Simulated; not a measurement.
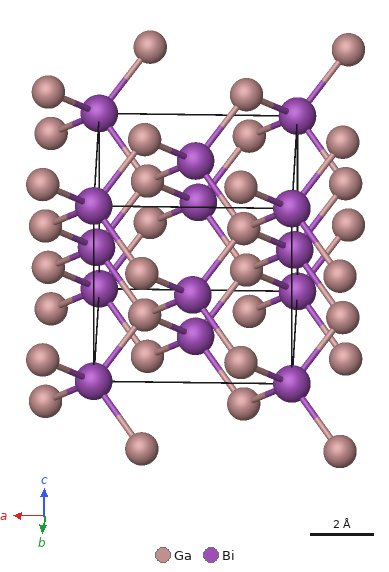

A crystal of GaBi (a generated structure, set up in F-43m), before the relaxation. The picture is a ball-and-stick view of the conventional cell (4 times the calculation's cell), seen from a free direction. Lengths and directions refer to the drawn axes.

Case: Al → Ga, Sb → Bi on all its sites, cell and atoms relaxed.

Level of theory: DFT PBE, scalar-relativistic, plane waves, PAW.

Input
```yaml
crystal:
  lattice:
    - [0.0, 3.1923039693, 3.1923039693]
    - [3.1923039693, 0.0, 3.1923039693]
    - [3.1923039693, 3.1923039693, 0.0]
  atoms:
    - { symbol: Ga, position: [0.75, 0.75, 0.75] }
    - { symbol: Bi, position: [0.0, 0.0, 0.0] }
basis:
  ecutwfc: 420
kpoints:
  mp_grid: { grid: [12, 12, 12] }
hamiltonian:
  xc: pbe
scf:
  occupations: { method: gaussian, width: 0.1 }
output:
  forces: true
  stress: true
  eigenvalues: true
relax:
  adjacent_minimum: "off"
  f_tol: 0.01
  max_steps: 60
  cell: { stress_tol: 0.1 }
```

Run as
```bash
dft run input.yaml --threads 1 --pin off --max-ram 2560MiB --backend cpu --events-out ev --progress --plain --runs-dir out
```

Where does the relaxation end?

Answer. After 2 accepted moves (3 points after the start) the energy has fallen by 7.5 meV per cell of the calculation. All forces vanish by symmetry, so only the cell relaxes. The pressure goes from 1.20 to −0.02 GPa. At 1 point the geometry stayed and the basis and grid were re-selected for the new cell (energy shift of 0.4 meV per cell of the calculation at most each time). No atom moves by more than 0.005 Å relative to the cell. The drawn cell changes as follows: a = b = c 6.385 → 6.453 Å (+1.1 %); the volume changes by +3.2 %. Some distances before and after: Ga1–Bi2 2.765 → 2.794 Å. The space group stays F-43m (No. 216). The run took 32 s on 1 thread of Arm Neoverse V2 (shared host), peak memory 0.41 GiB.

The end point in the same view:

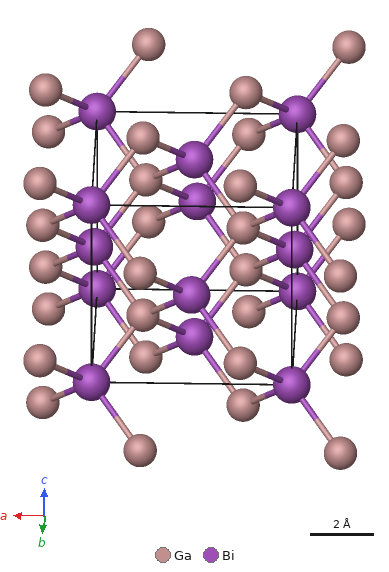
